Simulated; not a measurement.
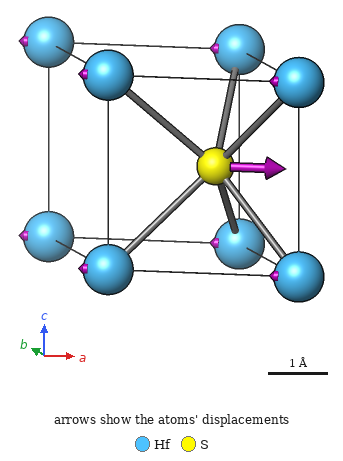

One vibrational mode of crystalline HfS at the zone centre. The purple arrows give the relative displacements of the atoms. The picture is a ball-and-stick view of the cell of the calculation, seen slightly off an axis.

These are results of DFT LDA, scalar-relativistic, plane waves, PAW, not measurements.

Input
```yaml
crystal:
  lattice:
    - [3.3357621638, 0.0, 0.0]
    - [-1.6678810819, 2.8888547748, 0.0]
    - [0.0, 0.0, 3.3772987962]
  atoms:
    - { symbol: Hf, position: [0.0, 0.0, 0.0] }
    - { symbol: S, position: [0.6666666667, 0.3333333333, 0.5] }
basis:
  ecutwfc: 420
kpoints:
  mp_grid: { grid: [12, 12, 12] }
hamiltonian:
  xc: lda
scf:
  occupations: { method: fermi_dirac, width: 0.15 }
output:
  eigenvalues: true
phonons:
  method: dfpt
  eigenvectors: true
  qmesh: [3, 3, 4]
  temperatures: { t_max: 1000, t_step: 100 }
  qpath:
    path:
      - [[0.0, 0.0, 0.0], [0.5, 0.0, 0.0], [0.33333333, 0.33333333, 0.0], [0.0, 0.0, 0.0], [0.0, 0.0, 0.5], [0.5, 0.0, 0.5], [0.33333333, 0.33333333, 0.5], [0.0, 0.0, 0.5]]
      - [[0.5, 0.0, 0.5], [0.5, 0.0, 0.0]]
      - [[0.33333333, 0.33333333, 0.5], [0.33333333, 0.33333333, 0.0]]
    npoints: 8
```

Command:
```bash
dft run input.yaml --threads 2 --pin off --max-ram 7168MiB --backend cpu --events-out ev --progress --plain --runs-dir out
```

The frequencies depend somewhat on the k-mesh and the smearing.

Question: What mode is this, and where does it lie in the spectrum?

Answer: This is the E′ mode (doubly degenerate; one member of the set is drawn) at 40.8 meV, the highest optical level, infrared- and Raman-active by symmetry. The S sublattice moves against the Hf sublattice, along a; the kinetic energy is shared as S 85 %, Hf 15 %. The crystal is a metal, so free carriers screen the infrared response.

Run time: the LDA phonon run behind this needed 22 min of wall time on 2 threads of Intel Xeon at 2.5 GHz (Skylake/Cascade Lake), with a peak memory of 1.9 GiB. The host was shared, and the program was a development build.
